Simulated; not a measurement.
**Hf2S: single-point calculation (part 2 of 2)**

Hf2S (slab, 24 atoms in the cell); DFT PBE, scalar-relativistic, plane waves, PAW, no spin polarisation; cutoff 420 eV, 10×3×1 k-mesh, Gaussian smearing of 0.1 eV. The structure derives from a Materials Project entry. It belongs to a series of runs on one base structure; here: (1 0 0) slab cut from the bulk.

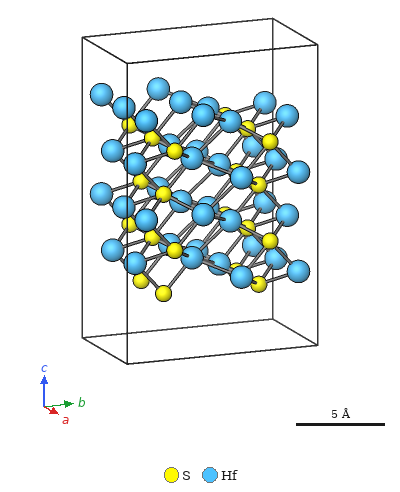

**Figure 1.** The input geometry (ball-and-stick view of the 2 × 1 repeat of the cell, with the vacuum cut short, seen slightly off an axis). An atom can appear more than once, as a periodic image.

### Output, continued
```
  k-point 1: bands = ["-56.7416", "-56.7394", "-56.6975", "-56.6950", "-56.3210", "-56.3187", "-56.3182", "-56.3158", "-56.2918", "-56.2897", ... 69 levels left out ..., "-6.7145", "-6.7118", "-6.7116", "-6.7099", "-6.6969", "-6.6966", "-6.6950", "-6.6737", "-6.6636", "-6.6567", "-6.6567", "-6.6510", "-6.6495", "-6.6491", "-6.6466", "-6.6447", "-6.6031", "-6.5965", "-6.5901", "-6.5868", "-6.3086", "-6.3069", "-6.3029", "-6.3013", "-6.2994", "-6.2968", "-6.2967", "-6.2950", "-6.2937",
      "-6.2908", "-6.2890", "-6.2885", "-6.2878", "-6.2857", "-6.2842", "-6.2834", "-6.2825", "-6.2811", "-6.2797", "-6.2790", "-6.2782", "-6.2765", "-6.2730", "-6.2729", "-6.2699", "-6.2686", "-6.2671", "-6.2666", "-6.2640", "-6.2615", "-6.2565", "-6.2560", "-6.2559", "-6.2547", "-6.2540", "-6.2504", "-6.2503", "-6.2486", "-6.2475", "-6.2463", "-6.2451", "-6.2431", "-6.2381", "-6.2369", "-6.2367", "-6.2353", "-6.2344", "-6.2337", "-6.2319",
      "-6.2310", "-6.2289", "-6.2283", "-6.2280", "-6.2267", "-6.2254", "-6.2251", "-6.2231", "-6.2223", "-6.2207", "-6.2203", "-6.2173", "-6.2153", "-6.2142", "-6.2094", "-6.2087", "-6.2068", "-6.2066", "-6.2006", "-6.1937", "-6.1930", "-6.1563", "-6.1511", "-6.1456", "-6.1431", "-6.1375", "-6.1176", "-6.1171", "-6.1153", "-6.1105", "-6.0862", "-6.0833", "-6.0711", "-6.0699", "-6.0675", "-5.6955", "-1.4068", "-1.0138", "-0.9553", "-0.8429",
      "-0.7293", "-0.4650", "-0.0929", "-0.0567", "0.1098", "0.2834", "0.6761", "1.2622", "1.5610", "1.8862", "1.9109", "1.9802", "2.1953", "2.3129", "2.5048", "2.5809", "2.5975", "2.7345", "2.8209", "2.9085", "2.9546", "3.0901", "3.3024", "3.4586", "3.6556", "3.6994", "3.8737", "4.0812", "4.1942", "4.2542", "4.4725", "4.5473", "4.6620", "4.7505", "5.0276", "5.1073", "5.3210", "5.4876", "5.5753", "5.7094",
      "5.7675", "5.8459", "5.9350", "6.0177", "6.0669", "6.2194", "6.3167", "6.4016", "6.5485", "6.5991", "6.6896", "6.7665", "6.7706", "6.9171", "7.0311", "7.0767", "7.0875", "7.1156", "7.2026", "7.2108", "7.2442", "7.3777", "7.5063", "7.5588", "7.6460", "7.6812", "7.8583", "7.9128", "8.0642", "8.0796", "8.1522", "8.2952", "8.3297", "8.4505", "8.4902", "8.5483", "8.6293", "8.7534", "8.7884", "8.8355",
      "8.8917", "8.9946", "9.0952", "9.2341", "9.2650", "9.3074", "9.5786", "9.6061", "9.6702", "9.6799", "9.7683"]
  k-point 2: bands = ["-56.7409", "-56.7386", "-56.6967", "-56.6942", "-56.3199", "-56.3174", "-56.3173", "-56.3148", "-56.2911", "-56.2884", ... 69 levels left out ..., "-6.7136", "-6.7121", "-6.7111", "-6.7103", "-6.6981", "-6.6970", "-6.6957", "-6.6734", "-6.6622", "-6.6559", "-6.6554", "-6.6511", "-6.6503", "-6.6495", "-6.6471", "-6.6463", "-6.6013", "-6.5993", "-6.5885", "-6.5835", "-6.3073", "-6.3056", "-6.3027", "-6.3009", "-6.2993", "-6.2973", "-6.2960", "-6.2946", "-6.2919",
      "-6.2906", "-6.2894", "-6.2877", "-6.2872", "-6.2853", "-6.2851", "-6.2825", "-6.2819", "-6.2807", "-6.2799", "-6.2787", "-6.2775", "-6.2759", "-6.2731", "-6.2724", "-6.2683", "-6.2677", "-6.2674", "-6.2655", "-6.2633", "-6.2629", "-6.2584", "-6.2564", "-6.2553", "-6.2552", "-6.2524", "-6.2507", "-6.2491", "-6.2487", "-6.2471", "-6.2457", "-6.2445", "-6.2434", "-6.2393", "-6.2369", "-6.2366", "-6.2349", "-6.2349", "-6.2346", "-6.2326",
      "-6.2316", "-6.2315", "-6.2298", "-6.2271", "-6.2270", "-6.2250", "-6.2237", "-6.2224", "-6.2217", "-6.2204", "-6.2175", "-6.2167", "-6.2161", "-6.2148", "-6.2116", "-6.2090", "-6.2077", "-6.2040", "-6.1994", "-6.1958", "-6.1952", "-6.1544", "-6.1475", "-6.1456", "-6.1399", "-6.1391", "-6.1170", "-6.1163", "-6.1135", "-6.1110", "-6.0876", "-6.0850", "-6.0709", "-6.0697", "-6.0674", "-5.6563", "-1.4172", "-0.8813", "-0.7581", "-0.7399",
      "-0.6140", "-0.2305", "-0.0105", "-0.0080", "0.1045", "0.3428", "0.7856", "0.9771", "1.3464", "1.5226", "1.5726", "1.6051", "1.9462", "1.9730", "2.1792", "2.3384", "2.6600", "2.7531", "2.9597", "2.9708", "3.0245", "3.4051", "3.4333", "3.6401", "3.7180", "3.7750", "3.9218", "4.0485", "4.0968", "4.1959", "4.6287", "4.7047", "4.8238", "4.8964", "5.0428", "5.1542", "5.3358", "5.4901", "5.5892", "5.6497",
      "5.6660", "5.8585", "5.8635", "5.9299", "6.0768", "6.2909", "6.3647", "6.3671", "6.4908", "6.5481", "6.6245", "6.6749", "6.7289", "6.7645", "6.8624", "6.9117", "7.0338", "7.0565", "7.0888", "7.1626", "7.1725", "7.3708", "7.5060", "7.5081", "7.7237", "7.7709", "7.8284", "7.8931", "8.0869", "8.1720", "8.3104", "8.4951", "8.5196", "8.5522", "8.6231", "8.7050", "8.7211", "8.7411", "8.7670", "8.8926",
      "8.9361", "9.0681", "9.1758", "9.2289", "9.2676", "9.2766", "9.4017", "9.4743", "9.5932", "9.7453", "9.7526"]
  k-point 11: bands = ["-56.7335", "-56.7313", "-56.6892", "-56.6867", "-56.3104", "-56.3080", "-56.3060", "-56.3034", "-56.2816", "-56.2796", ... 69 levels left out ..., "-6.7140", "-6.7092", "-6.7091", "-6.7031", "-6.7028", "-6.6959", "-6.6939", "-6.6935", "-6.6642", "-6.6588", "-6.6543", "-6.6524", "-6.6489", "-6.6468", "-6.6428", "-6.6423", "-6.6023", "-6.5881", "-6.5830", "-6.5065", "-6.3121", "-6.3091", "-6.2971", "-6.2969", "-6.2952", "-6.2940", "-6.2934", "-6.2922", "-6.2920",
      "-6.2898", "-6.2877", "-6.2864", "-6.2857", "-6.2844", "-6.2816", "-6.2799", "-6.2788", "-6.2785", "-6.2764", "-6.2718", "-6.2714", "-6.2689", "-6.2676", "-6.2667", "-6.2625", "-6.2617", "-6.2600", "-6.2600", "-6.2582", "-6.2580", "-6.2555", "-6.2544", "-6.2521", "-6.2515", "-6.2498", "-6.2497", "-6.2492", "-6.2473", "-6.2469", "-6.2464", "-6.2433", "-6.2408", "-6.2404", "-6.2381", "-6.2381", "-6.2357", "-6.2354", "-6.2341", "-6.2301",
      "-6.2284", "-6.2282", "-6.2272", "-6.2253", "-6.2249", "-6.2239", "-6.2231", "-6.2219", "-6.2209", "-6.2196", "-6.2187", "-6.2139", "-6.2128", "-6.2099", "-6.2095", "-6.2062", "-6.2048", "-6.2033", "-6.1986", "-6.1977", "-6.1814", "-6.1551", "-6.1442", "-6.1369", "-6.1356", "-6.1164", "-6.1140", "-6.1102", "-6.1036", "-6.0992", "-6.0983", "-6.0813", "-6.0747", "-6.0672", "-6.0646", "-5.2130", "-1.0969", "-1.0785", "-1.0261", "-0.9948",
      "-0.7159", "-0.5548", "-0.1443", "0.1678", "0.1868", "0.2008", "0.2379", "0.2858", "0.3737", "0.7232", "0.9180", "1.1478", "1.2578", "1.3288", "1.5038", "1.5503", "2.7376", "3.3076", "3.4820", "3.6067", "3.7293", "3.7859", "3.8061", "3.9410", "3.9938", "4.0407", "4.0841", "4.3658", "4.4019", "4.5016", "4.5795", "4.7045", "4.7345", "4.7561", "4.8603", "4.9838", "4.9897", "5.1436", "5.1899", "5.3605",
      "5.4855", "5.5157", "5.5401", "5.8239", "5.9216", "6.0222", "6.0610", "6.2103", "6.3015", "6.5792", "6.6088", "6.7240", "6.7284", "6.8047", "7.0336", "7.1614", "7.2050", "7.4641", "7.5666", "7.6351", "7.8120", "7.8389", "7.9584", "7.9663", "8.1795", "8.2434", "8.3091", "8.4911", "8.6622", "8.7053", "9.0395", "9.0693", "9.2946", "9.4343", "9.5198", "9.5381", "9.7220", "9.7579", "9.8902", "9.9642",
      "10.0983", "10.1360", "10.1674", "10.2953", "10.3181", "10.3702", "10.5156", "10.5285", "10.5861", "10.7232", "10.7607"]
```

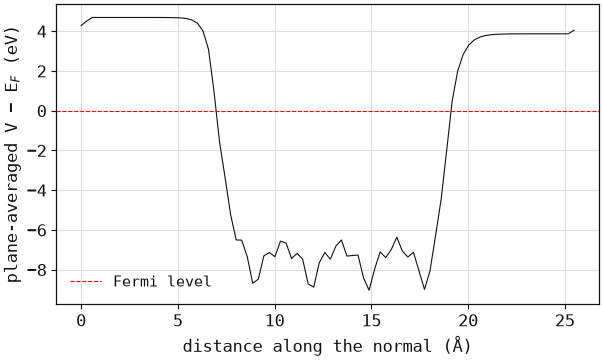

**Figure 2.** Plane average of the electrostatic potential energy of an electron across the cell, from the Fermi level. The vacuum level lies 3.87 eV above the Fermi level on the upper side and 4.69 eV on the lower.

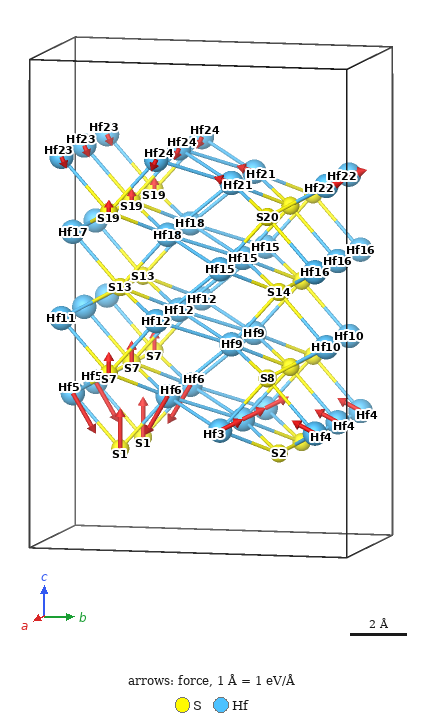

**Figure 3.** Forces on the atoms as red arrows (ball-and-stick view of the 2 × 1 repeat of the cell, with the vacuum cut short, seen slightly off an axis; atoms are numbered from 1 in the order of the input); the smallest are left out. The largest act on Hf5, Hf6 (1.68 eV/Å); S1 (1.49 eV/Å); Hf3, Hf4 (0.97 eV/Å); S7 (0.79 eV/Å), among others. The geometry is not a stationary point of this energy.

The run was set up as follows.

### The input
```yaml
crystal:
  lattice:
    - [3.3881782311, 0.0, 0.0]
    - [0.0, 11.805041263, 0.0]
    - [0.0, 0.0, 25.758910876]
  atoms:
    - { symbol: S, position: [0.5, 0.25, 0.2911613785] }
    - { symbol: S, position: [0.5, 0.75, 0.2911613785] }
    - { symbol: Hf, position: [0.0, 0.6006042319, 0.329132037] }
    - { symbol: Hf, position: [0.0, 0.8993957681, 0.329132037] }
    - { symbol: Hf, position: [0.5, 0.1006042319, 0.3671026954] }
    - { symbol: Hf, position: [0.5, 0.3993957681, 0.3671026954] }
    - { symbol: S, position: [0.0, 0.25, 0.4050733539] }
    - { symbol: S, position: [0.0, 0.75, 0.4050733539] }
    - { symbol: Hf, position: [0.5, 0.6006042319, 0.4430440123] }
    - { symbol: Hf, position: [0.5, 0.8993957681, 0.4430440123] }
    - { symbol: Hf, position: [0.0, 0.1006042319, 0.4810146708] }
    - { symbol: Hf, position: [0.0, 0.3993957681, 0.4810146708] }
    - { symbol: S, position: [0.5, 0.25, 0.5189853292] }
    - { symbol: S, position: [0.5, 0.75, 0.5189853292] }
    - { symbol: Hf, position: [0.0, 0.6006042319, 0.5569559877] }
    - { symbol: Hf, position: [0.0, 0.8993957681, 0.5569559877] }
    - { symbol: Hf, position: [0.5, 0.1006042319, 0.5949266461] }
    - { symbol: Hf, position: [0.5, 0.3993957681, 0.5949266461] }
    - { symbol: S, position: [0.0, 0.25, 0.6328973046] }
    - { symbol: S, position: [0.0, 0.75, 0.6328973046] }
    - { symbol: Hf, position: [0.5, 0.6006042319, 0.670867963] }
    - { symbol: Hf, position: [0.5, 0.8993957681, 0.670867963] }
    - { symbol: Hf, position: [0.0, 0.1006042319, 0.7088386215] }
    - { symbol: Hf, position: [0.0, 0.3993957681, 0.7088386215] }
basis:
  ecutwfc: 420
kpoints:
  mp_grid: { grid: [10, 3, 1] }
hamiltonian:
  xc: pbe
scf:
  occupations: { method: gaussian, width: 0.1 }
output:
  forces: true
  stress: true
  eigenvalues: true
efield:
  axis: 3
  dipole_correction: true
  ramp_width: 0.04
```

Launch command:
```bash
dft run input.yaml --threads 2 --pin off --max-ram 5120MiB --backend cpu --events-out ev --progress --plain --runs-dir out
```

### Summary

```csv
quantity,value
outcome,converged
electrons treated,464
free energy,−258772.1441 eV
"work function, top face",3.87 eV
"work function, bottom face",4.69 eV
Fermi energy,5.959 eV
gap on the k-point mesh,none (metallic)
work function (upper face),3.87 eV
largest force (length of the vector),1.684 eV/Å
hardware,"2 threads of Intel Xeon @ 2.70GHz, 189 GiB of memory available, shared host"
wall time,4 min (CPU time 7.9 min)
peak memory,4 GiB
```

### Notes

Spin–orbit coupling is left out, which matters for Hf.
